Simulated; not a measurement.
Given this structure:

```yaml
crystal:
  lattice:
    - [2.60600, 0.00000, 0.00000]
    - [0.00000, 2.60600, 0.00000]
    - [0.00000, 0.00000, 2.60600]
  atoms:
    - { symbol: Be, position: [0.00000, 0.00000, 0.00000] }
    - { symbol: Co, position: [0.50000, 0.50000, 0.50000] }
```

Q: What crystal do these data define?

A: The formula is BeCo. It is primitive cubic, space group Pm-3m (No. 221). Among the common structure types it is caesium chloride (CsCl, B2) type. With Z = 1, the cell contains 1 Be, 1 Co. Each Be atom has eight Co in a cubic arrangement at 2.26 Å around it. Around each Co lie eight Be in a cubic arrangement at 2.26 Å. Some metal-metal contacts may not be counted. The bonds build a three-dimensional framework.

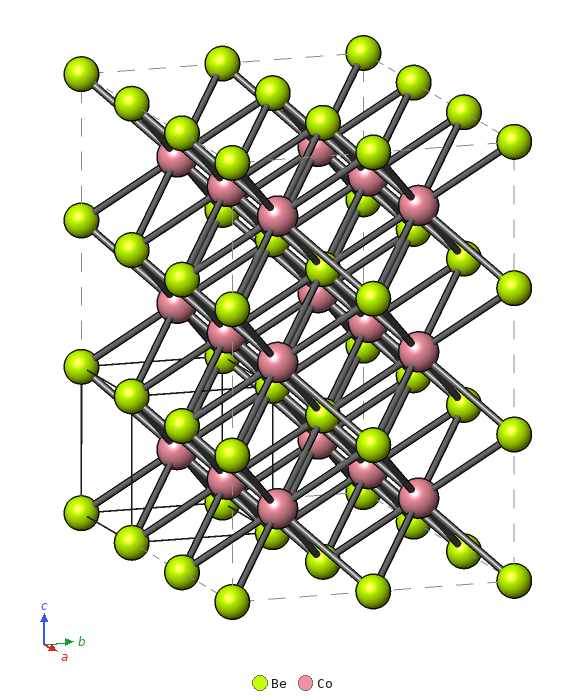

We look at a ball-and-stick model of the crystal slightly off an axis. One conventional unit cell is drawn solid; the view covers 3×2×3 cells.

Provenance: a structure as deposited in the Crystallography Open Database. Earlier steps of the study may have refined or changed the cell and positions. The program was used for an electronic-structure calculation on it.

Timing: the run behind this (4 atoms in its input) took 16 s of wall time on 2 threads of Intel Xeon 6975P-C (Granite Rapids), with a peak memory of 0.67 GiB. Command: `dft run input.yaml --threads 2 --pin off --max-ram 6144MiB --backend cpu --events-out ev --progress --plain --runs-dir out`. The host was shared with other jobs. The program was a development build.
